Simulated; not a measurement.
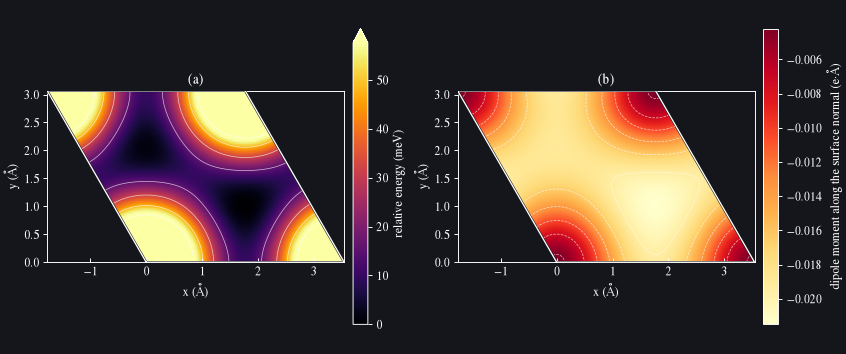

CO on a two-dimensional sheet of PtS₂ (1T type) (3 atoms of substrate and one adsorbate in a 1 × 1 cell). CO (O end down) is moved over the surface cell at a fixed height above a rigid substrate; the origin of the map has the adsorbate above S3; the height is held at 2.90 Å. Places are given modulo a cell vector. The map is drawn in real space over the plane of the surface. The grid has 6 × 6 points; 10 points were computed and 26 follow by symmetry. All energies are given in meV relative to the lowest grid point. With one adsorbate in each 1 × 1 cell, its nearest image is 3.5 Å away, so neighbouring adsorbates interact. At a fixed height the lowest place need not be the adsorption site. Theory: DFT PBE+D3(BJ), scalar-relativistic, plane waves, PAW. Settings: cutoff 420 eV, k-mesh 9×9×1, gaussian smearing 0.05 eV, no spin polarisation.

Panel (a) is the energy and panel (b) the computed dipole moment along the surface normal on the same grid.

The picture shows a smooth colour map with a few white contour lines, the outline of one cell of the plane, one colour for all values above the top of the scale. Between grid points the surface is interpolated.

> How does the dipole moment along the surface normal vary over the map, and what is it at the lowest grid point?

It runs from −0.02 e·Å at a threefold hollow over a second-layer Pt atom, (4/6, 2/6) of the cell vectors to 0.00 e·Å at the top site over a surface S atom, (0/6, 0/6) of the cell vectors. At the lowest grid point, a threefold hollow over a second-layer Pt atom, (4/6, 2/6) of the cell vectors, it is −0.02 e·Å.

```
second ↓, first →    0/6    1/6    2/6    3/6    4/6    5/6
              5/6  −0.01  −0.01  −0.02  −0.02  −0.01  −0.01
              4/6  −0.02  −0.02  −0.02  −0.02  −0.02  −0.01
              3/6  −0.02  −0.02  −0.02  −0.02  −0.02  −0.02
              2/6  −0.02  −0.01  −0.02  −0.02  −0.02  −0.02
              1/6  −0.01  −0.01  −0.01  −0.02  −0.02  −0.01
              0/6   0.00  −0.01  −0.02  −0.02  −0.02  −0.01
```

PAW datasets: the set soft_1.

Run time: the run behind this (5 atoms in its input) took 2.9 min of wall time on one thread of Arm Neoverse V2. The command was `dft run input.yaml --threads 1 --pin off --max-ram 3072MiB --backend cpu --events-out ev --progress --plain --runs-dir out`. The host was shared, so the time is rough. The program was a development build.
